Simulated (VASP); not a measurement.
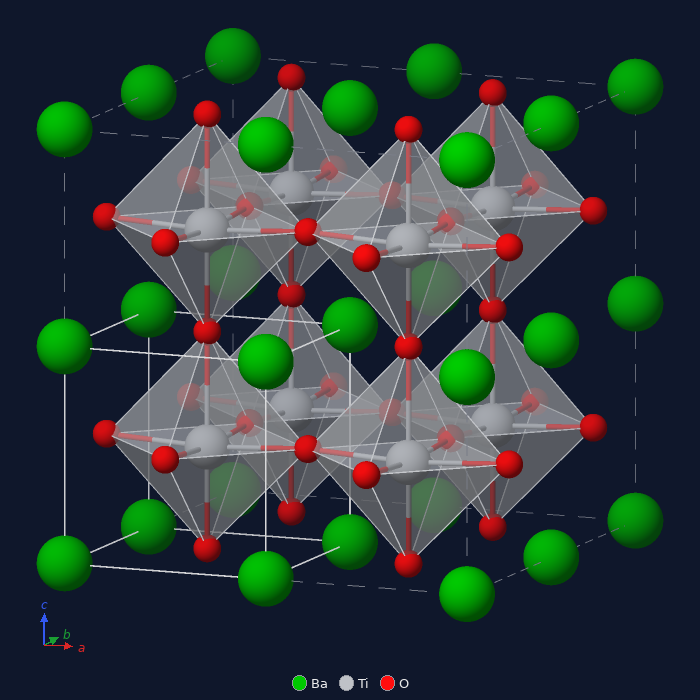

Polyhedra are drawn about Ti (bonds: O–Ti below 2.4 Å); other atoms are plain spheres.

System BaTiO₃ (space group P4mm, No. 99); source of the atomic positions: the geometry relaxed with VASP Kohn-Sham DFT of a periodic cell, PBEsol with D3(BJ), VASP PAW PBE potentials, recommended in VASP.

What figure surrounds each Ti atom, and what does it share with the other drawn polyhedra?

Ti: TiO6 octahedron, sharing corners with six neighbours.

How do these polyhedra hang together as a whole?

They form a three-dimensional framework of corner-sharing octahedra.

How far apart are the centres of linked polyhedra?

Centre to centre across a shared corner: 3.95 to 4.00 Å.

The PBEsol+D3(BJ) cell relaxation behind this (5 atoms in its input) took 2.5 min on one MPI rank of AMD EPYC 9R45 (Zen 5). Launch command: `mpirun -np 1 vasp_std > vasp.out`. The host was shared with other jobs.
